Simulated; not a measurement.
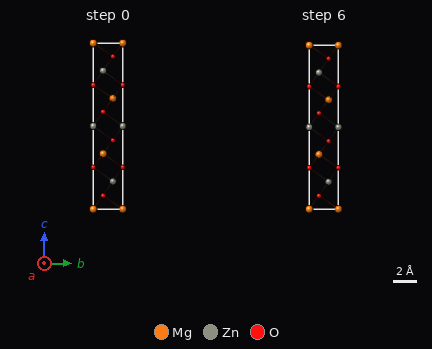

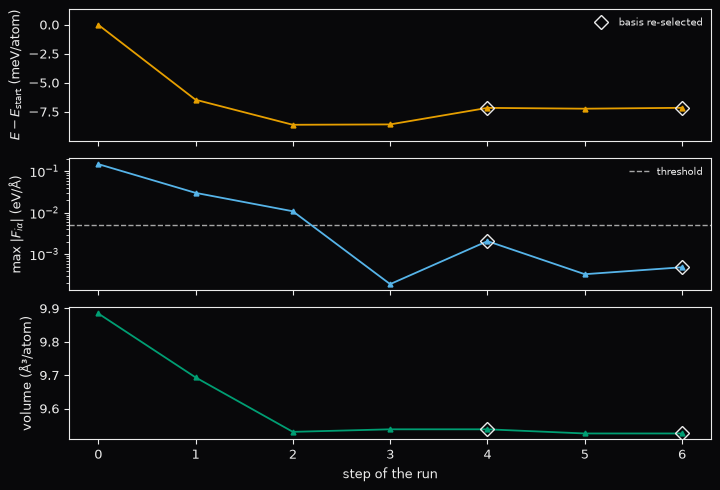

First and last geometry of a relaxation of solid MgZnO2 (built on the database structure type), with the history of the run. Style: ball-and-stick. Shown: the conventional cell (3 times the calculation's cell), along the a axis. Lengths and directions refer to the drawn axes.

Computed with DFT, PBEsol, plane waves, PAW.

The input:
```yaml
crystal:
  lattice:
    - [1.5208365221, 0.8780553754, 4.9349905667]
    - [-1.5208365221, 0.8780553754, 4.9349905667]
    - [0.0, -1.7561107508, 4.9349905667]
  atoms:
    - { symbol: Mg, position: [0.0, 0.0, 0.0] }
    - { symbol: Zn, position: [0.5, 0.5, 0.5] }
    - { symbol: O, position: [0.2525683911, 0.2525683911, 0.2525683911] }
    - { symbol: O, position: [0.7474316089, 0.7474316089, 0.7474316089] }
kpoints:
  mp_grid: { grid: [8, 8, 8] }
hamiltonian:
  xc: pbesol
scf:
  occupations: { method: fermi_dirac, width: 0.02 }
relax:
  f_tol: 0.005
  cell: {}
```

Command:
```bash
dft run input.yaml --threads 2 --pin off --max-ram 2211MiB --backend cpu --events-out ev --progress --plain --runs-dir out
```

**What do the curves and the structures tell?**

It converged. After 4 accepted moves (6 points after the start) the energy has fallen by 7.2 meV per atom. Largest force component: 0.15 eV/Å at the start, 0.00049 eV/Å at the end. The pressure goes from −5.94 to −0.01 GPa. At 2 points the geometry stayed and the basis and grid were re-selected for the new cell (energy shift of 1.4 meV per atom at most each time). The largest moves relative to the cell, 0.007 Å, are those of O3 and O4. O3 goes along −c. Zn and Mg stay in place. Cell: a = b 3.042 → 3.006 Å (−1.2 %), c 14.805 → 14.609 Å (−1.3 %). Volume −3.6 %. Some distances before and after: Zn2–O3 2.168 → 2.137 Å, Mg1–O3 2.125 → 2.103 Å. The space group stays R-3m (No. 166). Cost: 3.5 s on 2 threads of AMD EPYC 9R45 (Zen 5) (shared host), peak memory 0.43 GiB.
